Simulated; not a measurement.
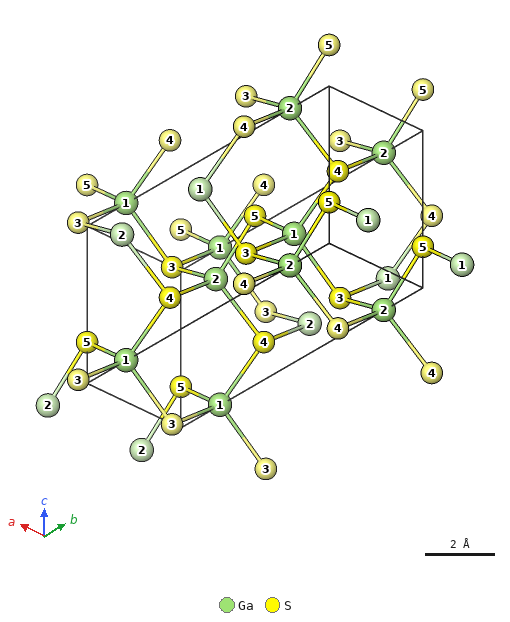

**Figure 1.** The input geometry (ball-and-stick view of the cell 2 times as large as that of the calculation, set on its symmetry axes, seen at an oblique angle; neighbours outside the cell are drawn fainter; atoms are numbered from 1 in the order of the input).

# Ga$_{2}$S$_{3}$: band-structure calculation (part 1 of 2)

Ga$_{2}$S$_{3}$ (5 atoms in the cell), computed with DFT, HSE06, plane waves, PAW, no spin polarisation (unnamed code).

The structure derives from a Materials Project entry. The geometry comes from this level: r2SCAN (a point of a series of strains). It belongs to a series of runs on one base structure; here: uniaxial_y strain -6.0%. Figures and captions count atoms from 1; the log counts them from 0 in places.

### Input file
```yaml
crystal:
  lattice:
    - [-1.8378747301, 5.2333764502, 2.67986435]
    - [1.8378747301, -5.2333764502, 2.67986435]
    - [1.8378747301, 5.2333764502, -2.67986435]
  atoms:
    - { symbol: Ga, position: [0.1650839795, 0.0034561015, 0.161627878] }
    - { symbol: Ga, position: [0.8418282236, 0.0034561015, 0.838372122] }
    - { symbol: S, position: [0.897941262, 0.2406357531, 0.6573055089] }
    - { symbol: S, position: [0.5833302442, 0.2406357531, 0.3426944911] }
    - { symbol: S, position: [0.2618153008, 0.2618153008, 0.0] }
kpoints:
  mp_grid: { grid: [6, 6, 6] }
  band_path:
    path:
      - [0.0, 0.0, 0.0]
      - [0.5, -0.5, 0.5]
      - [0.2772725326, -0.2772725326, 0.7227274674]
      - [-0.2772725326, 0.2772725326, 0.2772725326]
      - [0.3079854831, 0.3079854831, -0.3079854831]
      - [0.6920145169, -0.3079854831, 0.3079854831]
      - [0.0, 0.5, 0.0]
      - [0.25, 0.25, 0.25]
      - [0.5, 0.0, 0.0]
    npoints: 1
hamiltonian:
  xc: hse06
scf:
  occupations: { method: fixed }
  n_extra_bands: 5
output:
  forces: true
  stress: true
  eigenvalues: true
  write_density: true
  write_potential: true
  elf: true
  volumetric_format: npy
```

Command:
```bash
dft run input.yaml --threads 4 --pin off --max-ram 4608MiB --backend cpu --events-out ev --progress --plain --runs-dir out
```

### Output
```
Warning: output.stress: scf.convergence.dr2_threshold = 1e-7 eV (the SCF's general default) is looser than the 5e-10 eV advised for a printed stress (1e-10 eV for each atom of the cell: 5). What an SCF threshold leaves in a stress goes as its square root, and in the free energy as the threshold itself, and one threshold admits the most on a small cell: of the crystals measured, under no hybrid functional and no lock of the moments, on runs that ended without the residual-converged pass, on stresses that held no estimate of that error, the worst erred by over 100 MPa in a component at 1e-7 eV an atom and by under 5 at 1e-10. Set scf.convergence.dr2_threshold to 5e-10 eV or tighter. The threshold is an SCF's pass mark: one that does not reach it within its budget of iterations ends unconverged, or closes short of it on a stop that the run arms, and scf.convergence.dr2_threshold's page says what that costs each kind of run
Warning: output.stress: scf.exx.energy_threshold = 1e-6 eV is looser than the 5e-8 eV advised for a stress under a hybrid functional (1e-8 eV for each atom of the cell: 5). Every SCF of the exchange loop can meet its threshold on dr2 while the loop round them stops early: no threshold on dr2 bounds what that leaves in the stress. Set scf.exx.energy_threshold to 5e-8 eV or tighter. The threshold is the loop's pass mark: a loop that does not reach it within its budget of cycles ends unconverged, and scf.exx.energy_threshold's page has the law
scf.n_extra_bands = 5 over 22 filled bands (N_el = 44.0): the run solves 27 bands
Engine: dft, x86_64-unknown-linux-gnu
Pseudopotentials: kind: paw
Pseudopotential: Ga, paw, valence charge 13, recommended cutoff 420 eV (normal), Ga.paw
Pseudopotential: S, paw, valence charge 6, recommended cutoff 420 eV (normal), S.paw
Functional definition: HSE06
  parameter a = 0.25
  parameter omega = 0.11/bohr
  exchange = pbe_x - a*pbe_x_sr(omega) + a*exact_x_sr(omega)
  correlation = pbe_c
davidson cushion auto → on  (no smearing: the cushion is to keep the highest requested band from converging to the state above it; pin scf.eigensolver.cushion to override)
Crystal: 5 atoms, lattice volume = 103.103 Å³
Basis set: ecut = 420 eV, 2023 PW (Γ), exchange–correlation on 90×90×90 points (8 copies of the dense FFT grid, shifted against one another)
Bands: 27, of which v1, the nominal top of the filled ones, is band 22 counted from 1 (21 counted from 0)
Symmetry: 4 space group operations
Space group: Imm2 (ITA 44), of the structure as read, at distance tolerance 4.7e-5 Å
k-points: 46 of 216 (time reversal used)
Non-local potential: Ga, projectors of the file, l = 0: 2, l = 1: 2, l = 2: 3, l = 3: 1
Non-local potential: S, projectors of the file, l = 0: 2, l = 1: 2, l = 2: 2
PAW form: soft (Blöchl's): semilocal exchange-correlation on the pseudo side does not see the compensation charge
PAW frozen core: Ga, regenerated for the run's functional, and the local potential with it (the file was generated under x = pbe(κ = 0.804, μ = 0.2195149727645171), c = pbe(β = 0.06672455060314922))
PAW frozen core: S, regenerated for the run's functional, and the local potential with it (the file was generated under x = pbe(κ = 0.804, μ = 0.2195149727645171), c = pbe(β = 0.06672455060314922))
PAW one-centre angular grid: Ga, 590 points (default); XC on 64 Gauss nodes
PAW one-centre angular grid: S, 110 points (default); XC on 64 Gauss nodes
Initial density: superposition of atomic densities (neutral atoms: chi_scale 0, normalization atom), corrected by the library's trained network
Initial wavefunctions: pseudopotential atomic-orbital guess
Functional: x = pbe(κ = 0.804, μ = 0.2195149727645171), c = pbe(β = 0.06672455060314922), warm-up for x = pbe(κ = 0.804, μ = 0.2195149727645171) + 0.25 (exact − pbe) at short range (hse, ω = 0.20786987370883472 Å⁻¹), c = pbe(β = 0.06672455060314922); HSE06 as pw.x's `hse` composes it (authors' and Libxc's form: `xc: wpbeh`)
SCF iter   1: F=—  HF=-10275.355202 eV  |F-HF|=—  |Δ(HF+E_count)|=         —  Δρ=1.33e-3  dr2=2.37e-3  ethr=1.77e-3  ⟨swp⟩=8.3  Hψ=6235  notcnv=0
preconditioner: auto → none  [insulator: Δε(μ)=1.523 eV  Ē_g=13.948 eV  n_scr=20 (ndim 8)  ℏωp=24.3 eV  f_vac=0.008]
SCF iter   2: F=—  HF=-10275.356825 eV  |F-HF|=—  |Δ(HF+E_count)|=   1.62e-3  Δρ=6.51e-4  dr2=4.28e-4  ethr=5.38e-6  ⟨swp⟩=5.2  Hψ=4961  notcnv=0
SCF iter   3: F=-10275.356932 eV  HF=-10275.356838 eV  |F-HF|=9.47e-5  |Δ(HF+E_count)|=   1.23e-5  Δρ=2.78e-4  dr2=5.58e-5  ethr=9.72e-7  ⟨swp⟩=3.0  Hψ=3241  notcnv=0
SCF 1 stopped early in 3 iterations: F = -10275.356932 eV  dr2 = 5.58e-5
  greatest PAW one-centre occupation: 0.995 electrons in one spin orbital (limit 2), on the Ga atom at site 0 (counted from 0), in its partial waves of l = 2
Initial density: handed on by an earlier stage of this run
Initial wavefunctions: those handed on with the density
Functional: x = pbe(κ = 0.804, μ = 0.2195149727645171) + 0.25 (exact − pbe) at short range (hse, ω = 0.20786987370883472 Å⁻¹), c = pbe(β = 0.06672455060314922); HSE06 as pw.x's `hse` composes it (authors' and Libxc's form: `xc: wpbeh`)
Exchange kernel: α = 0.2500, screened, ω = 0.2079 Å⁻¹, Wigner–Seitz truncation, v(0) = 1046.7645 eV·Å³, q-mesh 6×6×6, nearest image of the exchange supercell L = 22.05 Å, pair-density grid 24×24×24, without the augmentation charges, whose exchange is taken in its separable form by FFT convolution over the k-point mesh (sized by the pseudopotential files, 32×24×40 at the most), smooth part of the exact exchange by density-matrix convolution
Frozen-core exchange: fock
SCF iter   1: F=—  HF=-10278.244490 eV  |F-HF|=—  |Δ(HF+E_count)|=         —  Δρ=1.19e-2  dr2=6.24e-2  ethr=1.27e-6  ⟨swp⟩=7.8  Hψ=7016  notcnv=0
preconditioner: auto → none  [insulator: Δε(μ)=2.636 eV  Ē_g=16.544 eV  n_scr=20 (ndim 8)  ℏωp=24.3 eV  f_vac=0.008]
SCF iter   2: F=—  HF=-10278.214782 eV  |F-HF|=—  |Δ(HF+E_count)|=   2.97e-2  Δρ=2.75e-3  dr2=6.33e-3  ethr=1.27e-6  ⟨swp⟩=5.0  Hψ=5431  notcnv=0
SCF iter   3: F=—  HF=-10278.232707 eV  |F-HF|=—  |Δ(HF+E_count)|=   1.79e-2  Δρ=2.93e-3  dr2=3.50e-3  ethr=1.27e-6  ⟨swp⟩=4.0  Hψ=5204  notcnv=0
SCF iter   4: F=—  HF=-10278.232124 eV  |F-HF|=—  |Δ(HF+E_count)|=   5.83e-4  Δρ=9.19e-4  dr2=3.34e-4  ethr=1.27e-6  ⟨swp⟩=3.0  Hψ=3731  notcnv=0
SCF iter   5: F=—  HF=-10278.232518 eV  |F-HF|=—  |Δ(HF+E_count)|=   3.94e-4  Δρ=2.80e-4  dr2=5.02e-5  ethr=6.92e-7  ⟨swp⟩=3.5  Hψ=3125  notcnv=0  defer=1
iter 6 solved again at ethr=5.08e-9 eV; its pass at ethr=1.06e-7 eV (dr2=2.24e-6 eV) is discarded
SCF iter   6: F=-10278.232501 eV  HF=-10278.232502 eV  |F-HF|=1.87e-6  |Δ(HF+E_count)|=   1.53e-5  Δρ=3.24e-5  dr2=5.67e-6  ethr=5.08e-9  ⟨swp⟩=2.4  Hψ=6661  notcnv=0
SCF 2 stopped early in 6 iterations: F = -10278.232501 eV  dr2 = 5.67e-6
  Residual-converged pass: ⟨swp⟩=3.0  Hψ=3347  notcnv=0  max |occ|·‖R‖ = 6.1e-6 eV (tolerance 6.7e-6 eV)  dr2=5.68e-6  dr2_onsite=5.03e-8  max |Δocc| = 0.0e0
hybrid outer 1: dexx = +2.065e-2 eV, tail = 5.84e-5 eV
Exchange kernel: α = 0.2500, screened, ω = 0.2079 Å⁻¹, Wigner–Seitz truncation, v(0) = 1046.7645 eV·Å³, q-mesh 6×6×6, nearest image of the exchange supercell L = 22.05 Å, pair-density grid 24×24×24, without the augmentation charges, whose exchange is taken in its separable form by FFT convolution over the k-point mesh (sized by the pseudopotential files, 32×24×40 at the most), smooth part of the exact exchange by density-matrix convolution
Frozen-core exchange: fock
SCF iter   1: F=—  HF=-10278.231992 eV  |F-HF|=—  |Δ(HF+E_count)|=         —  Δρ=3.99e-5  dr2=2.37e-6  ethr=6.64e-7  ⟨swp⟩=3.0  Hψ=2969  notcnv=0
preconditioner: auto → none  [insulator: Δε(μ)=2.623 eV  Ē_g=16.421 eV  n_scr=20 (ndim 8)  ℏωp=24.3 eV  f_vac=0.009]
SCF iter   2: F=—  HF=-10278.231992 eV  |F-HF|=—  |Δ(HF+E_count)|=   5.70e-8  Δρ=2.09e-5  dr2=3.82e-7  ethr=4.19e-9  ⟨swp⟩=4.2  Hψ=4245  notcnv=0
SCF iter   3: F=—  HF=-10278.231993 eV  |F-HF|=—  |Δ(HF+E_count)|=   1.20e-6  Δρ=1.02e-5  dr2=1.22e-7  ethr=5.26e-10  ⟨swp⟩=4.5  Hψ=4090  notcnv=0  defer=5
SCF iter   4: F=—  HF=-10278.231993 eV  |F-HF|=—  |Δ(HF+E_count)|=   3.11e-8  Δρ=2.71e-6  dr2=1.67e-8  ethr=2.59e-10  ⟨swp⟩=3.1  Hψ=3320  notcnv=0
SCF iter   5: F=—  HF=-10278.231993 eV  |F-HF|=—  |Δ(HF+E_count)|=   2.03e-8  Δρ=1.68e-6  dr2=4.41e-9  ethr=3.00e-11  ⟨swp⟩=4.9  Hψ=3602  notcnv=0  defer=15
SCF iter   6: F=-10278.231993 eV  HF=-10278.231993 eV  |F-HF|=1.78e-10  |Δ(HF+E_count)|=   1.14e-9  Δρ=4.60e-7  dr2=4.44e-10  ethr=8.75e-12  ⟨swp⟩=3.0  Hψ=3170  notcnv=0  defer=1
SCF 3 converged in 6 iterations: F = -10278.231993 eV  dr2 = 4.44e-10
  Residual-converged pass: ⟨swp⟩=3.0  Hψ=3538  notcnv=0  max |occ|·‖R‖ = 5.7e-7 eV (tolerance 7.0e-7 eV)  dr2=4.23e-10  dr2_onsite=5.26e-11  max |Δocc| = 0.0e0
  greatest PAW one-centre occupation: 0.995 electrons in one spin orbital (limit 2), on the Ga atom at site 1 (counted from 0), in its partial waves of l = 2
```

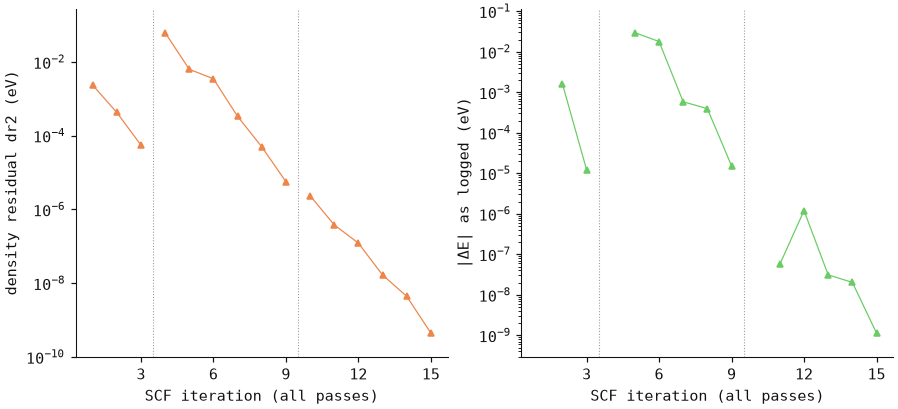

**Figure 2.** Convergence of the self-consistent field: density residual dr2 and size of the energy change against the SCF iteration. The run starts with a semilocal functional; after that each stretch between dotted lines is one SCF of the hybrid functional between two exact rebuilds of the exchange operator by the outer loop. Early passes are stopped at a loose threshold. The passes take 3, 6 and 6 iterations.

```
hybrid outer 2: dexx = +1.292e-6 eV, tail = 2.76e-8 eV, Δε = 2.21e-3 eV (about 5.55e-5 eV left of the loop's levels), ΔF = 6.69e-3 eV/Å (tail 7.94e-4)
NSCF: frozen V_eff on 9 k-points
hybrid SCF converged: 2 outer / 12 inner (+3 warm-up), last move |dexx| = 1.29e-6 eV, tail = 2.76e-8 eV
Stability not checked: this state was not tested for a lower state beside it, because the functional holds exact exchange (a hybrid, or Hartree-Fock), whose exchange loop this test does not read (fock_operator; see scf.lower_state_search)
Free energy (F): -10278.231993 eV
Frozen-core exchange: fock
Harris-Foulkes:  -10278.231993 eV  (|F-HF|=1.78e-10)
Internal energy: -10278.231993 eV  (E = F + TS)
E sigma→0 (E₀):  -10278.231993 eV
Fermi energy:    5.773632 eV
--- Per-component energies (eV) ---
  E_band       = -246.382619
  E_kinetic    = 551.220344
  E_local      = -4934.933918  (includes V_loc(G=0)·N_el)
  E_nonlocal   = 942.360624
  E_hartree    = 2259.149949
  E_xc         = -344.451922
  E_vxc        = -303.228358  (∫ρ·V_xc dr)
  E_exx        = -130.607238  (= α·E_x^exact, valence–valence)
  E_paw        = -5743.669937  (= ΣΔE_a)
  E_vpaw       = -758.886269  (= ΣTr[D̂ρ^β])
  E_aug_tail   = -0.000258  (compensation charges beyond the density's cutoff)
  E_ewald      = -2877.244083
  E_core_change = -0.055553  (= ΣΔE_core)
  E_smearing   = -0.000000  (= −TS)
  E_closure    = -0.000001  (closes the sum)
  Σ components = -10278.231993   (vs F -10278.231993, Δ=1.82e-12)
--- Forces (eV/Å), atoms counted from 1 ---
  atom   1  Ga     0.00000000     0.00426407    -0.02047239
  atom   2  Ga     0.00000000    -0.00426407    -0.02047239
  atom   3  S      0.00000000    -0.00506553     0.01474196
  atom   4  S      0.00000000     0.00506553     0.01474196
  atom   5  S      0.00000000     0.00000000     0.01137140
  max |Σ_I F_I| component: 8.95e-5 eV/Å
--- Stress (GPa, compression-positive) ---
        0.812645       0.000000       0.000000
        0.000000       6.825554       0.000000
        0.000000       0.000000       2.178926
  P = ⅓ Tr σ = 3.2724 GPa (32.724 kbar)
--- Band table (eV; the first three rows and the last of 46) ---
  k-point 0: bands = ["-11.8882", "-11.8677", "-11.7050", "-11.7040", "-11.6856", "-11.6576", "-11.5901", "-11.5893", "-11.5728", "-11.5681", "-10.1110", "-7.9512", "-7.0283", "-1.9637", "0.3419", "0.9803", "1.3157", "2.4809", "3.3134", "4.7892", "5.0907", "5.5960", "8.3966", "9.3763", "11.0621", "11.9444", "12.8885"]
  k-point 1: bands = ["-11.8921", "-11.8697", "-11.7414", "-11.6944", "-11.6775", "-11.6579", "-11.5945", "-11.5902", "-11.5744", "-11.5675", "-9.8286", "-7.8713", "-7.0373", "-1.9044", "0.4683", "0.8833", "1.5800", "1.7243", "2.5241", "4.2922", "4.7055", "4.9839", "9.6274", "10.6176", "11.3335", "11.9457", "12.0965"]
```

Cost: the HSE06 single point behind this (5 atoms in its input) took 5.8 min of wall time on 4 threads of Intel Xeon at 2.7 GHz, with a peak memory of 4.1 GiB. The host was shared with other jobs. The unnamed code was a development build.
